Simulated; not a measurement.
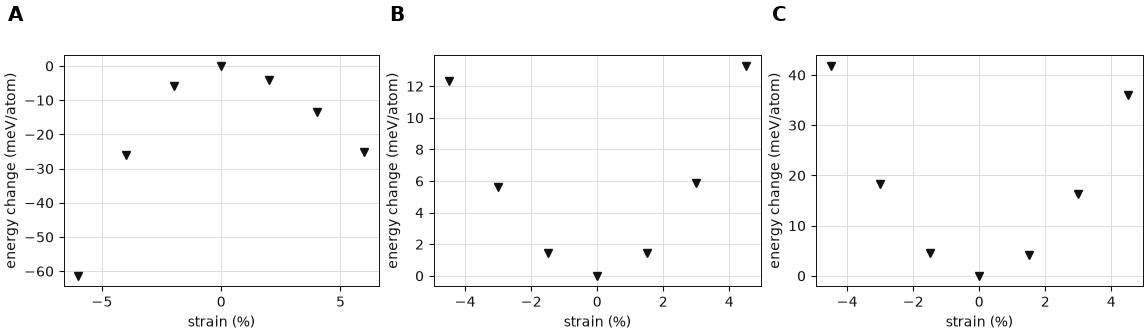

Each panel shows the energy change against strain for one of these solids: Ag₂F, P-3m1 (No. 164), 14.8 Å³/atom, strain kind uniaxial c; HBr, Fm-3m (No. 225), 13.9 Å³/atom, strain kind uniaxial c; TiS₂, P-3m1 (No. 164), 18.0 Å³/atom, strain kind biaxial ab.

Computed with an electronic-structure code: energy, stress and cell of a relaxed crystal along a series of strains, atoms and what the cell freedom names relaxed within the symmetry; stress is positive in compression; plane waves with PAW datasets, Γ-centred k mesh; energies extrapolated to zero smearing. Level: PBE with D3(BJ), no spin polarisation.

> Match the panels to the solids.

A is HBr (energy change from −61.36 meV/atom to 0.00 meV/atom); B is Ag₂F (energy change from 0.00 meV/atom to 13.28 meV/atom); C is TiS₂ (energy change from 0.00 meV/atom to 41.81 meV/atom).

For Ag₂F, limits of the calculation: no spin polarisation, a magnetic state may lie lower; odd electron count without spin.

For HBr, limits of the calculation: given cell is unstable to this strain.

Wall-clock times with 3 to 4 atoms in the input: PBE+D3(BJ) single point (3 runs), 2.2 to 4.5 s each; PBE+D3(BJ) cell relaxation (18 runs), 13 to 97 s each. They ran on one thread (processor not recorded). Each time covers all that its run computed. The program was a development build.
